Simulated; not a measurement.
# Energy of Ni3Si along an even scaling of the cell

System: Ni3Si (R-3m, 4 atoms in the cell).
Method: Kohn-Sham DFT of a periodic cell, r2SCAN, built-in PAW, spin-polarised.

The 5 runs differ only in the geometry, by an even scaling of the cell at fixed fractional positions. The structure derives from a Materials Project entry.

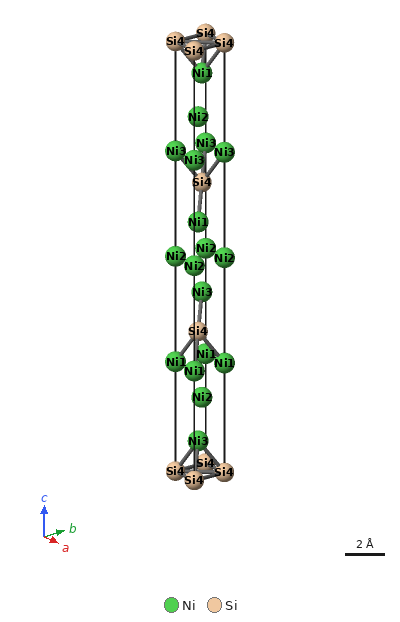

Figure 1. The structure of run 3 (ball-and-stick view of the cell 3 times as large as that of the calculation, set on its symmetry axes, seen slightly off an axis; atoms are numbered from 1 in the order of the input). An atom can appear more than once, as a periodic image.

## Input of run 3
```yaml
crystal:
  lattice:
    - [1.2841273295, 0.7413912593, 7.6105650344]
    - [-1.2841273295, 0.7413912593, 7.6105650344]
    - [0.0, -1.4827825187, 7.6105650344]
  atoms:
    - { symbol: Ni, position: [0.254733, 0.254733, 0.254733], spin: 1.0 }
    - { symbol: Ni, position: [0.5, 0.5, 0.5], spin: 1.0 }
    - { symbol: Ni, position: [0.745267, 0.745267, 0.745267], spin: 1.0 }
    - { symbol: Si, position: [0.0, 0.0, 0.0] }
hamiltonian:
  xc: r2scan
  pseudopotentials: { kind: paw }
magnetization:
  spin_polarized: true
kpoints:
  mp_grid: { grid: [12, 12, 12] }
scf:
  occupations: { method: fermi_dirac, width: 0.05 }
output:
  forces: true
  stress: true
  eigenvalues: true
```

Command:
```bash
dft run input.yaml --threads 2 --pin off --max-ram 5632MiB --backend cpu --events-out ev --progress --plain --runs-dir out
```

Lattice vectors (Å) and fractional positions of run 3:
```
   1.284127    0.741391    7.610565
  -1.284127    0.741391    7.610565
   0.000000   -1.482783    7.610565
Ni  0.254733  0.254733  0.254733
Ni  0.500000  0.500000  0.500000
Ni  0.745267  0.745267  0.745267
Si  0.000000  0.000000  0.000000
```

Run 2 differs from it as follows:
```diff
-    - [1.2841273295, 0.7413912593, 7.6105650344]
-    - [-1.2841273295, 0.7413912593, 7.6105650344]
-    - [0.0, -1.4827825187, 7.6105650344]
+    - [1.2753316608, 0.7363130776, 7.5584362406]
+    - [-1.2753316608, 0.7363130776, 7.5584362406]
+    - [0.0, -1.4726261553, 7.5584362406]
```

## Results, with one run withheld

| run | volume per atom (Å³) | free energy per atom, from the lowest run given (meV) | pressure (GPa) |
| --- | --- | --- | --- |
| 1 | 10.425 | 10.38 | 8.62 |
| 2 | 10.647 | ? | ? |
| 3 | 10.868 | 0.00 | −0.76 |
| 4 | 11.312 | 12.25 | −7.57 |
| 5 | 11.756 | 41.10 | −13.15 |

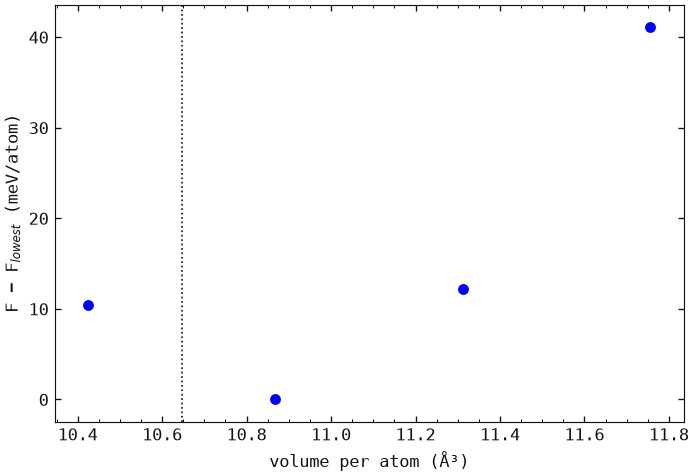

Figure 2. Free energy per atom of the runs given; the dotted line marks run 2.

Fit the runs given and predict run 2.

A quadratic polynomial in V^(−2/3) (the Birch–Murnaghan form), fitted to the 4 runs given, misses them by at most 0.32 meV per atom. With x = V^(−2/3) − 0.20131 Å⁻², it reads F = 3.1997 − 2038.4 x + 3.5188e+05 x² (meV per atom). At run 2 it gives 2.31 meV per atom, and the run itself gives 1.95. The slope of the fit gives a pressure −dF/dV of 3.53 GPa there, and the run prints 3.66 GPa. The two needn't agree exactly: the fit is approximate, and the printed stress carries an error of its own. The fit has its minimum at 10.837 Å³ per atom, where V d²F/dV² gives 193 GPa. Cell shape and fractional positions are held, so this is the stiffness under even scaling; the relaxed bulk modulus wasn't computed.

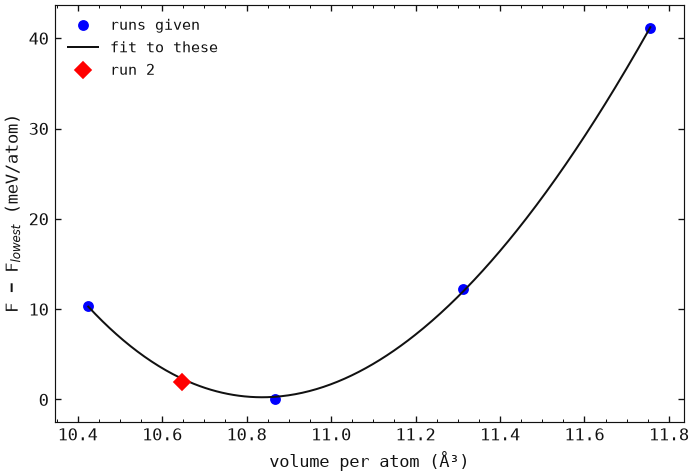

Figure 3. The fit and the withheld run.

## Output, shortened to warnings, some set-up lines, iterations and results (run 2)
```
Basis set: ecut = 500 eV, 1101 PW (Γ), FFT grids on a1−a3, a2−a3, a3, exchange–correlation on 80×80×240 points (64 copies of the dense FFT grid, shifted against one another)
Symmetry: 12 space group operations
k-points: 189 of 1728
Initial density: superposition of atomic densities (chi_scale 0.1, normalization cell)
[...]
SCF iter   1: F=—  HF=-18172.182880 eV  |F-HF|=—  |Δ(HF+E_count)|=         —  Δρ=3.99e-2 (↑3.68e-2 ↓3.99e-2)  dr2=1.33e0  dr2_τ=2.47e-2  dr2_m=1.09e-1  M=2.397 μB ∫|m|=2.772 …
SCF iter   2: F=—  HF=-18171.762924 eV  |F-HF|=—  |Δ(HF+E_count)|=   4.20e-1  Δρ=2.23e-2 (↑1.56e-2 ↓2.23e-2)  dr2=3.12e-1  dr2_τ=2.56e-3  dr2_m=1.06e-2  M=2.185 μB ∫|m|=2.732 …
SCF iter   3: F=—  HF=-18172.855788 eV  |F-HF|=—  |Δ(HF+E_count)|=    1.09e0  Δρ=2.34e-2 (↑1.44e-2 ↓2.34e-2)  dr2=3.82e-1  dr2_τ=1.15e-3  dr2_m=1.46e-2  M=2.059 μB ∫|m|=2.649 …
SCF iter   4: F=—  HF=-18173.536691 eV  |F-HF|=—  |Δ(HF+E_count)|=   6.81e-1  Δρ=2.08e-2 (↑1.28e-2 ↓2.08e-2)  dr2=3.57e-1  dr2_τ=8.21e-4  dr2_m=1.11e-2  M=1.984 μB ∫|m|=2.572 …
SCF iter   5: F=—  HF=-18174.994183 eV  |F-HF|=—  |Δ(HF+E_count)|=    1.46e0  Δρ=1.46e-2 (↑5.69e-3 ↓1.46e-2)  dr2=1.87e-1  dr2_τ=2.34e-4  dr2_m=1.56e-2  M=1.673 μB ∫|m|=2.207 …
[... 18 lines ...]
SCF iter  24: F=—  HF=-18175.421813 eV  |F-HF|=—  |Δ(HF+E_count)|=   1.38e-9  Δρ=4.20e-6 (↑2.32e-6 ↓4.20e-6)  dr2=6.90e-9  dr2_τ=3.56e-11  dr2_m=6.22e-10  M=1.137 μB …
SCF iter  25: F=—  HF=-18175.421813 eV  |F-HF|=—  |Δ(HF+E_count)|=   5.46e-8  Δρ=1.35e-5 (↑3.62e-6 ↓1.35e-5)  dr2=1.39e-7  dr2_τ=2.07e-10  dr2_m=1.08e-8  M=1.137 μB …
SCF iter  26: F=—  HF=-18175.421813 eV  |F-HF|=—  |Δ(HF+E_count)|=   3.09e-8  Δρ=1.27e-5 (↑3.37e-6 ↓1.27e-5)  dr2=1.04e-7  dr2_τ=1.78e-10  dr2_m=1.12e-8  M=1.137 μB …
SCF iter  27: F=-18175.421813 eV  HF=-18175.421813 eV  |F-HF|=3.14e-9  |Δ(HF+E_count)|=   3.33e-9  Δρ=1.36e-6 (↑1.36e-6 ↓1.32e-6)  dr2=2.59e-9  dr2_τ=4.96e-12  dr2_m=1.21e-10 …
SCF 1 converged in 27 iterations: F = -18175.421813 eV  dr2 = 2.59e-9
this state was not tested for a lower state beside it, because the mixer in use, unlike msr1, does not test its closes by its own steps (another_mixer; see scf.mixing.algorithm and scf.lower_state_search)
SCF converged after 27 iterations
Magnetization: 1.1372 μB (29.5686 up, 28.4314 down)
Absolute magnetization: 1.4508 μB (∫|ρ↑−ρ↓|, with the PAW one-centre terms)
Spin contamination: 0.0451 ħ² per cell (⟨S²⟩ above its minimum at these occupations)
Per-site moments (μB) at R_I (Å): [(0.26281974154105076, 0.9536848448023287), (0.7292505465687862, 1.0234957444301982), (0.26281974154105087, 0.9536848448023291), (0.0008821112048008296, 0.9536848448023287)]
Free energy (F): -18175.421813 eV
Harris-Foulkes:  -18175.421813 eV  (|F-HF|=3.14e-9)
Internal energy: -18175.393506 eV  (E = F + TS)
E sigma→0 (E₀):  -18175.407660 eV
Entropy (-TS):   -0.028307 eV (-7.077 meV/atom)
Fermi energy:    17.655736 eV
--- Per-component energies (eV) ---
  E_band       = -910.419749
  E_kinetic    = 897.748444
  E_local      = -12456.264760  (includes V_loc(G=0)·N_el)
  E_nonlocal   = 1947.041339
  E_hartree    = 5384.486491
  E_xc         = -291.723355
  E_vxc        = -406.985528  (∫ρ·V_xc dr)
  E_paw        = -5454.888860  (= ΣΔE_a)
  E_vpaw       = -1689.586803  (= ΣTr[D̂ρ^β])
  E_aug_tail   = 0.000710  (compensation charges beyond the density's cutoff)
  E_vtau       = 28.647833  (kinetic-family band-sum trace: ∫τ·v_τ [+ j·A + Jᵃ·Aᵃ] dr)
  E_ewald      = -8200.816878
  E_core_change = -0.976639  (= ΣΔE_core)
  E_smearing   = -0.028307  (= −TS)
  E_closure    = 0.000000  (closes the sum)
  Σ components = -18175.421813   (vs F -18175.421813, Δ=0.00e0)
--- Forces (eV/Å), atoms counted from 1 ---
  atom   1  Ni    -0.00000000     0.00000000    -0.12666491
  atom   2  Ni     0.00000000     0.00000000    -0.00000000
  atom   3  Ni     0.00000000    -0.00000000     0.12666491
  atom   4  Si     0.00000000     0.00000000     0.00000000
  max |Σ_I F_I| component: 6.73e-29 eV/Å
--- Stress (GPa, compression-positive) ---
        2.699487      -0.000000       0.000000
       -0.000000       2.699487      -0.000000
        0.000000      -0.000000       5.570236
  P = ⅓ Tr σ = 3.6564 GPa (36.564 kbar)
```

Warnings of the run: no lower state was ruled out. Points of doubt noted for this run: state may lie high.

Run times: 5 timed runs behind this (r2SCAN single point; inputs of 4 atoms) needed 57 to 93 s of wall time each (median 67 s), on 2 threads of AMD EPYC 7R13 (Zen 3). The hosts were shared with other jobs. The program was a development build.
